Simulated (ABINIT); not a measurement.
# MnS (P6_3mc) in ABINIT: band structure with PBEsol

Aim: the band structure of MnS with PBEsol.

All numbers are computed with ABINIT 10.8.3 (patched build); they aren't measurements. Logs are shortened: lines on timing, memory, paths and dates and some standing lists are left out, and cuts for length are marked. The log counts tension as positive stress, the text compression.

### 1 The crystal as given

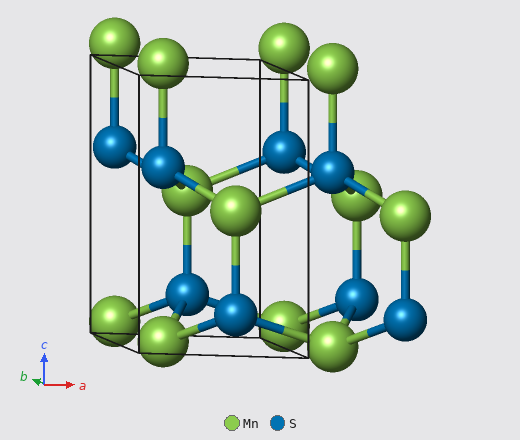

The structure, seen slightly off an axis (manganese green, sulfur blue).

The cell is a database's computed one.

### 2 Band structure, PBEsol, collinear spin, ferromagnetic start

File run.abi:

```
# Datasets: ground state, then fixed potential
ndtset 2

# Pseudopotentials
pp_dirpath "./"
pseudos "Mn.GGA_PBE-JTH.xml, S.GGA_PBE-JTH.xml"

# Structure
acell 7.4711775977 7.4711775977 11.9856424829
rprim
     1.0000000000     0.0000000000     0.0000000000
    -0.5000000000     0.8660254038     0.0000000000
     0.0000000000     0.0000000000     1.0000000000
ntypat 2
znucl 25 16
natom 4
typat 1 1 2 2
xred
     0.6666666667     0.3333333333     0.4988446700
     0.3333333333     0.6666666667     0.9988446700
     0.3333333333     0.6666666667     0.6261543000
     0.6666666667     0.3333333333     0.1261543000

# Plane-wave basis
ecut 26.0
pawecutdg 48.0
pawxcdev 0

# Exchange and correlation
ixc -116133

# Bands and occupations
occopt 3
tsmear 0.00183747

# Spin
nsppol 2
spinat
     0.0000000000     0.0000000000     4.0000000000
     0.0000000000     0.0000000000     4.0000000000
     0.0000000000     0.0000000000     0.0000000000
     0.0000000000     0.0000000000     0.0000000000

# SCF cycle
nstep 100

# Output
iomode 3
prtwf 0
prteig 0
prtebands 0
prtden1 1

# Dataset 1
kptopt1 1
ngkpt1 8 8 4
nshiftk1 1
shiftk1 0.0 0.0 0.0
nband1 28
tolvrs1 1.0e-9

# Dataset 2: bands along G-M-K-G-A-L-H-A
iscf2 -2
getden2 1
nband2 34
nbdbuf2 4
tolwfr2 1.0e-11
kptopt2 -7
ndivsm2 8
prteig2 1
prtvol2 -3
kptbounds2
     0.0000000000     0.0000000000     0.0000000000
     0.5000000000     0.0000000000     0.0000000000
     0.3333333333     0.3333333333     0.0000000000
     0.0000000000     0.0000000000     0.0000000000
     0.0000000000     0.0000000000     0.5000000000
     0.5000000000     0.0000000000     0.5000000000
     0.3333333333     0.3333333333     0.5000000000
     0.0000000000     0.0000000000     0.5000000000
```

Potentials or basis: JTH PAW PBE v2.0.

Started as:

```sh
mpirun --bind-to none -np 4 abinit run.abi > log 2>&1
```

run.abo:

```text
.Version 10.8.3 of ABINIT
 DATASET    1 : space group P6_3 m c (#186); Bravais hP (primitive hexag.)
================================================================================
 Values of the parameters that define the memory need for DATASET  1.
     intxc =       0    ionmov =       0      iscf =      17    lmnmax =      18
     lnmax =       6     mgfft =      60  mpssoang =       3    mqgrid =    3739
     natom =       4  nloc_mem =       2    nspden =       2   nspinor =       1
    nsppol =       2      nsym =      12    n1xccc =       1    ntypat =       2
    occopt =       3   xclevel =       2
       mpw =        3694          nfft =       77760          nkpt =          30
Pmy_natom=         1
 PAW method is used; the additional fine FFT grid is defined by:
   mgfftf=        80    nfftf =    184320
================================================================================
================================================================================

 DATASET    2 : space group P6_3 m c (#186); Bravais hP (primitive hexag.)
================================================================================
 Values of the parameters that define the memory need for DATASET  2.
     intxc =       0    ionmov =       0      iscf =      -2    lmnmax =      18
     lnmax =       6     mgfft =      60  mpssoang =       3    mqgrid =    3739
     natom =       4  nloc_mem =       2    nspden =       2   nspinor =       1
    nsppol =       2      nsym =      12    n1xccc =       1    ntypat =       2
    occopt =       3   xclevel =       2
       mpw =        3712          nfft =       77760          nkpt =          91
Pmy_natom=         1
 PAW method is used; the additional fine FFT grid is defined by:
   mgfftf=        80    nfftf =    184320
================================================================================
================================================================================

--------------------------------------------------------------------------------
------------- Echo of variables that govern the present computation ------------
--------------------------------------------------------------------------------
 -outvars: echo values of preprocessed input variables --------
            acell      7.4711775977E+00  7.4711775977E+00  1.1985642483E+01 Bohr
              amu      5.49380500E+01  3.20660000E+01
             ecut      2.60000000E+01 Hartree
           getden1          0
           getden2          1
             iscf1         17
             iscf2         -2
              ixc     -116133
           jdtset        1    2
           kptopt1          1
           kptopt2         -7
         kptrlatt        8    0    0      0    8    0      0    0    4
          kptrlen1     4.79425699E+01
          kptrlen2     3.00000000E+01
            natom           4
            nband1         28
            nband2         34
           nbdbuf1          0
           nbdbuf2          4
           ndtset           2
           ndivsm1          0
           ndivsm2          8
            ngfft          36      36      60
          ngfftdg          48      48      80
             nkpt1         30
             nkpt2         91
           nspden           2
           nsppol           2
            nstep         100
             nsym          12
           ntypat           2
           occopt           3
        pawecutdg      4.80000000E+01 Hartree
         pawxcdev           0
        prtebands           0
           prteig1          0
[... 2536 lines left out ...]
 Radius=ratsph(iatom), smearing ratsm=  0.0000. Diff(up-dn)=approximate z local magnetic moment.
    Atom    Radius    up_density   dn_density  Total(up+dn)  Diff(up-dn)
    1 Mn   2.11192     8.589162     4.433958     13.023120     4.155203
    2 Mn   2.11192     8.589162     4.433958     13.023120     4.155203
    3  S   1.90380     1.858437     1.750270      3.608707     0.108167
    4  S   1.90380     1.858437     1.750270      3.608707     0.108167
 ------------------------------------------------------------------------------------------------------------
  Sum:                20.895198    12.368456     33.263654     8.526742
 Total magnetization (from the atomic spheres):                8.526742
 Total magnetization (exact up - dn):                          9.815722

================================================================================

 ----iterations are completed or convergence reached----

 Mean square residual over all n,k,spin=   53.348E-13; max=  99.966E-13
 reduced coordinates (array xred) for    4 atoms
       0.666666666667      0.333333333333      0.498844670000
       0.333333333333      0.666666666667      0.998844670000
       0.333333333333      0.666666666667      0.626154300000
       0.666666666667      0.333333333333      0.126154300000

 cartesian coordinates (angstrom) at end:
    1      1.97678846031485     1.14129934971423     3.16393671397651
    2      0.00000000000000     2.28259869942847     6.33520114181585
    3      0.00000000000000     2.28259869942847     3.97140171585729
    4      1.97678846031485     1.14129934971423     0.80013728801795
 length scales=  7.471177597700  7.471177597700 11.985642482900 bohr
              =  3.953576920630  3.953576920630  6.342528855679 angstroms
 Eigenvalues (hartree) for nkpt=  91  k points, SPIN UP:
 kpt#   1, nband= 34, wtk=  1.00000, kpt=  0.0000  0.0000  0.0000 (reduced coord)
  -2.81963   -2.81963   -1.67581   -1.67581   -1.67578   -1.67578   -1.67530   -1.67514
  -0.33504   -0.30653   -0.03712    0.00030    0.00185    0.00185    0.00813    0.00813
   0.06035    0.06035    0.07074    0.07074    0.07715    0.15276    0.15276    0.19118
   0.19377    0.19377    0.21803    0.27867    0.38813    0.38813    0.40661    0.43333
   0.43333    0.44877
 kpt#   2, nband= 34, wtk=  1.00000, kpt=  0.0333  0.0000  0.0000 (reduced coord)
  -2.81963   -2.81963   -1.67581   -1.67581   -1.67578   -1.67578   -1.67530   -1.67514
  -0.33482   -0.30642   -0.03681    0.00030    0.00155    0.00194    0.00787    0.00826
   0.06021    0.06034    0.07059    0.07079    0.07728    0.15119    0.15212    0.19015
   0.19110    0.19341    0.22170    0.28055    0.38645    0.38889    0.40769    0.43182
   0.43436    0.44814
 kpt#   3, nband= 34, wtk=  1.00000, kpt=  0.0667  0.0000  0.0000 (reduced coord)
  -2.81963   -2.81963   -1.67581   -1.67581   -1.67579   -1.67578   -1.67529   -1.67514
  -0.33415   -0.30609   -0.03587   -0.00023    0.00119    0.00221    0.00712    0.00864
   0.05980    0.06030    0.07015    0.07091    0.07768    0.14678    0.15026    0.18338
   0.18980    0.19234    0.22963    0.28582    0.38204    0.39109    0.41047    0.42792
[... 514 lines left out ...]
   0.06650    0.06650    0.06661    0.06661    0.12446    0.12446    0.16590    0.16590
   0.16991    0.16991    0.28349    0.28349    0.37870    0.37870    0.40444    0.40444
   0.40901    0.40901
 kpt#  90, nband= 34, wtk=  1.00000, kpt=  0.0196  0.0196  0.5000 (reduced coord)
  -2.81963   -2.81963   -1.67580   -1.67580   -1.67580   -1.67580   -1.67522   -1.67522
  -0.32146   -0.32146   -0.02136   -0.02136    0.00402    0.00402    0.00420    0.00420
   0.06660    0.06660    0.06663    0.06663    0.12439    0.12439    0.17036    0.17036
   0.17147    0.17147    0.27837    0.27837    0.38588    0.38588    0.40172    0.40172
   0.40407    0.40407
 kpt#  91, nband= 34, wtk=  1.00000, kpt=  0.0000  0.0000  0.5000 (reduced coord)
  -2.81963   -2.81963   -1.67580   -1.67580   -1.67580   -1.67580   -1.67522   -1.67522
  -0.32164   -0.32164   -0.02127   -0.02127    0.00409    0.00409    0.00409    0.00409
   0.06664    0.06664    0.06664    0.06664    0.12436    0.12436    0.17199    0.17199
   0.17199    0.17199    0.27650    0.27650    0.39000    0.39000    0.40077    0.40077
   0.40077    0.40077
 Eigenvalues (hartree) for nkpt=  91  k points, SPIN DOWN:
 kpt#   1, nband= 34, wtk=  1.00000, kpt=  0.0000  0.0000  0.0000 (reduced coord)
  -2.65112   -2.65111   -1.51007   -1.51007   -1.51006   -1.51003   -1.51003   -1.50984
  -0.32180   -0.29518   -0.01318    0.05896    0.05975    0.05975    0.06030    0.06030
   0.20032    0.20032    0.21153    0.21875    0.21875    0.25420    0.26028    0.26028
   0.29011    0.29862    0.29862    0.32858    0.43026    0.43026    0.44326    0.47197
   0.47197    0.47968
 kpt#   2, nband= 34, wtk=  1.00000, kpt=  0.0333  0.0000  0.0000 (reduced coord)
  -2.65112   -2.65111   -1.51007   -1.51007   -1.51006   -1.51003   -1.51003   -1.50984
  -0.32159   -0.29508   -0.01286    0.05846    0.05914    0.05947    0.05990    0.06056
   0.19991    0.20025    0.21067    0.21888    0.21947    0.25519    0.25959    0.25988
   0.28991    0.29835    0.29842    0.33015    0.42817    0.43093    0.44482    0.47039
   0.47292    0.47926
 kpt#   3, nband= 34, wtk=  1.00000, kpt=  0.0667  0.0000  0.0000 (reduced coord)
  -2.65112   -2.65111   -1.51008   -1.51007   -1.51005   -1.51004   -1.51003   -1.50984
  -0.32096   -0.29477   -0.01191    0.05575    0.05797    0.05904    0.05938    0.06097
   0.19869    0.20006    0.20880    0.21926    0.22096    0.25661    0.25872    0.25907
   0.28933    0.29754    0.29783    0.33463    0.42313    0.43290    0.44842    0.46645
[... 515 lines left out ...]
   0.27380    0.27380    0.32109    0.32109    0.41796    0.41796    0.44636    0.44636
   0.44836    0.44836
 kpt#  90, nband= 34, wtk=  1.00000, kpt=  0.0196  0.0196  0.5000 (reduced coord)
  -2.65111   -2.65111   -1.51005   -1.51005   -1.51005   -1.51005   -1.50995   -1.50995
  -0.30910   -0.30910    0.01768    0.01768    0.05920    0.05920    0.05958    0.05958
   0.21199    0.21199    0.21214    0.21214    0.24828    0.24828    0.27356    0.27356
   0.27460    0.27460    0.31601    0.31601    0.42265    0.42265    0.44423    0.44423
   0.44501    0.44501
 kpt#  91, nband= 34, wtk=  1.00000, kpt=  0.0000  0.0000  0.5000 (reduced coord)
  -2.65111   -2.65111   -1.51005   -1.51005   -1.51005   -1.51005   -1.50995   -1.50995
  -0.30927   -0.30927    0.01777    0.01777    0.05959    0.05959    0.05959    0.05959
   0.21218    0.21218    0.21218    0.21218    0.24834    0.24834    0.27486    0.27486
   0.27486    0.27486    0.31407    0.31407    0.42476    0.42476    0.44345    0.44345
   0.44345    0.44345

== END DATASET(S) ==============================================================
================================================================================

 -outvars: echo values of variables after computation  --------
            acell      7.4711775977E+00  7.4711775977E+00  1.1985642483E+01 Bohr
           etotal1    -2.3015223392E+02
            fcart1    -0.0000000000E+00 -0.0000000000E+00  5.3613992442E-03
                      -0.0000000000E+00 -0.0000000000E+00  5.3613992442E-03
                       2.8832351398E-28  1.6646365841E-28 -5.3613992442E-03
                      -2.8832351398E-28 -1.6646365841E-28 -5.3613992442E-03
            rprim      1.0000000000E+00  0.0000000000E+00  0.0000000000E+00
                      -5.0000000000E-01  8.6602540380E-01  0.0000000000E+00
                       0.0000000000E+00  0.0000000000E+00  1.0000000000E+00
           strten1     3.9070564657E-05  3.9070564358E-05 -4.3795353984E-05
                       0.0000000000E+00  0.0000000000E+00  0.0000000000E+00
           xangst      1.9767884603E+00  1.1412993497E+00  3.1639367140E+00
                       1.1458062333E-16  2.2825986994E+00  6.3352011418E+00
                       1.1458062333E-16  2.2825986994E+00  3.9714017159E+00
                       1.9767884603E+00  1.1412993497E+00  8.0013728802E-01
             xred      6.6666666667E-01  3.3333333333E-01  4.9884467000E-01
                       3.3333333333E-01  6.6666666667E-01  9.9884467000E-01
                       3.3333333333E-01  6.6666666667E-01  6.2615430000E-01
                       6.6666666667E-01  3.3333333333E-01  1.2615430000E-01
 Calculation completed.
```

It took 4.1 min on 4 MPI ranks of Arm Neoverse V1, shared host; peak memory 0.92 GiB.

Results:

- Free energy: -6262.7613 eV
- Pressure: -0.3 GPa
- Largest force: 0.276 eV/Å
- Band gap on the k mesh: none (metal or under the smearing width)
- Net moment: 9.82 μB per cell
- Site moments: Mn +4.16; S +0.11 μB
- Valence electrons inside the program's atomic spheres: Mn 13.02; S 3.61

Forces on the atoms (eV/Å):
```
Mn   0.000  0.000  0.276
Mn   0.000  0.000  0.276
S    0.000  0.000 -0.276
S    0.000  0.000 -0.276
```

Levels at the corners of the path, in eV from the Fermi level:
Spin up:
```csv
point,band 24,band 25,band 26,band 27,band 28,band 29
Γ,0.24,0.31,0.31,0.97,2.62,5.60
M,-2.26,-1.16,-0.71,3.36,3.56,4.26
K,-1.73,-1.73,-1.67,3.46,5.35,5.35
Γ,0.24,0.31,0.31,0.97,2.62,5.60
A,-0.28,-0.28,-0.28,2.56,2.56,5.65
L,-1.46,-1.33,-1.33,2.95,2.95,5.01
H,-2.34,-1.23,-1.23,4.26,4.26,5.12
A,-0.28,-0.28,-0.28,2.56,2.56,5.65
```
Spin down:
| point | band 12 | band 13 | band 14 | band 15 | band 16 | band 17 | band 18 | band 19 | band 20 | band 21 |
| --- | --- | --- | --- | --- | --- | --- | --- | --- | --- | --- |
| Γ | -3.36 | -3.34 | -3.34 | -3.32 | -3.32 | 0.49 | 0.49 | 0.79 | 0.99 | 0.99 |
| M | -4.69 | -4.14 | -3.52 | -3.43 | -3.29 | 0.03 | 0.22 | 0.70 | 0.90 | 0.95 |
| K | -4.33 | -4.33 | -4.00 | -3.77 | -3.77 | 0.13 | 0.28 | 0.28 | 0.51 | 1.11 |
| Γ | -3.36 | -3.34 | -3.34 | -3.32 | -3.32 | 0.49 | 0.49 | 0.79 | 0.99 | 0.99 |
| A | -4.48 | -3.34 | -3.34 | -3.34 | -3.34 | 0.81 | 0.81 | 0.81 | 0.81 | 1.79 |
| L | -5.26 | -3.46 | -3.46 | -3.37 | -3.37 | 0.52 | 0.52 | 0.88 | 0.88 | 0.99 |
| H | -4.91 | -4.29 | -4.29 | -3.15 | -3.15 | 0.28 | 0.28 | 0.84 | 0.84 | 1.24 |
| A | -4.48 | -3.34 | -3.34 | -3.34 | -3.34 | 0.81 | 0.81 | 0.81 | 0.81 | 1.79 |

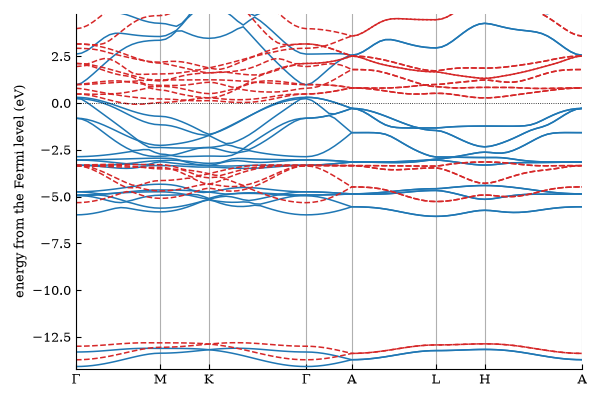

Bands along the path; spin up solid blue, spin down dashed red. Deeper bands lie below the picture.

Caveat: the PAW data sets were made with another functional, which shifts forces and pressure a little; only a ferromagnetic start was run, and an antiferromagnetic order may lie lower in energy. With open d or f shells a metallic result of PBEsol can be an artefact of self-interaction; +U or a hybrid may open a gap.
